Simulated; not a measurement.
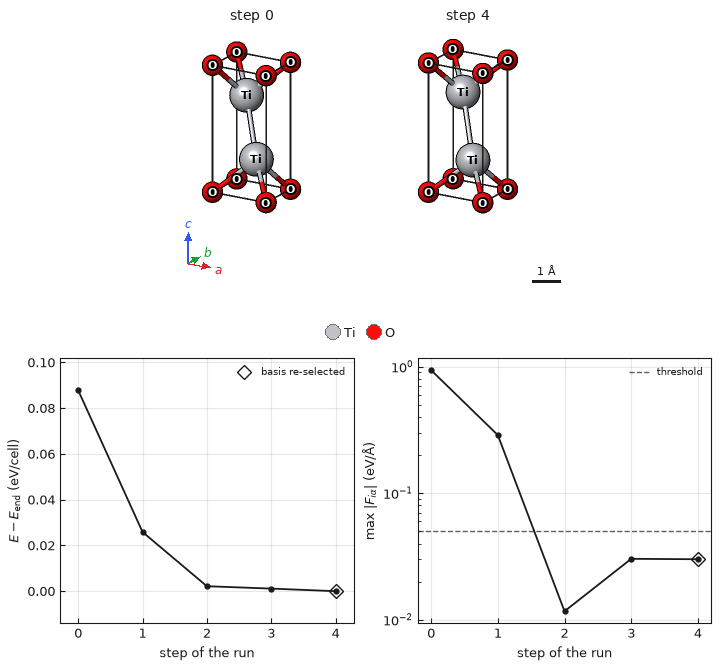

First and last geometry of a relaxation of solid Ti2O (set up in P-3m1) (coarse preliminary run), with the history of the run. Style: ball-and-stick. Shown: the cell of the calculation, slightly off an axis.

Level of theory: DFT r2SCAN, scalar-relativistic, plane waves, PAW. Set-up: plane-wave cutoff 500 eV; k-point mesh 6 × 6 × 4; occupations gaussian; smearing width 0.1 eV; no spin polarisation; cell and atoms relaxed; force threshold 0.05 eV/Å; at most 80 steps.

Q: Read the history and describe the run.

A: It converged. The energy falls by 87.8 meV per cell of the calculation in 3 accepted moves (4 points after the start). Largest force component: 0.94 eV/Å at the start, 0.03 eV/Å at the end. The pressure goes from 9.10 to 0.24 GPa. The SCF was repeated once at an unchanged geometry on a basis and grid sized afresh for the cell, which shifted the energy by 1.1 meV per cell of the calculation at most. The largest moves relative to the cell, 0.053 Å, are those of Ti atoms. O stays in place. Cell: a = b 2.919 → 2.955 Å (+1.2 %), c 4.713 → 4.800 Å (+1.8 %). Volume +4.4 %. Some distances before and after: Ti–Ti 2.682 → 2.808 Å, Ti–Ti 3.122 → 3.084 Å, Ti–Ti 2.919 → 2.955 Å. The space group stays P-3m1 (No. 164). Cost: 4.1 s on 2 threads of Intel(R) Xeon(R) 6975P-C (Granite Rapids), on a shared host, peak memory 0.47 GiB.

```tsv
step	E − E(0), meV/atom	largest force component, eV/Å	pressure, GPa	volume, Å³/atom	note
0	0.00	0.9372	9.10	11.596	
1	-20.65	0.2878	-3.52	12.357	
2	-28.55	0.0117	-0.94	12.170	
3	-28.90	0.0303	0.23	12.101	
4	-29.28	0.0300	0.24	12.101	same geometry, new basis
```
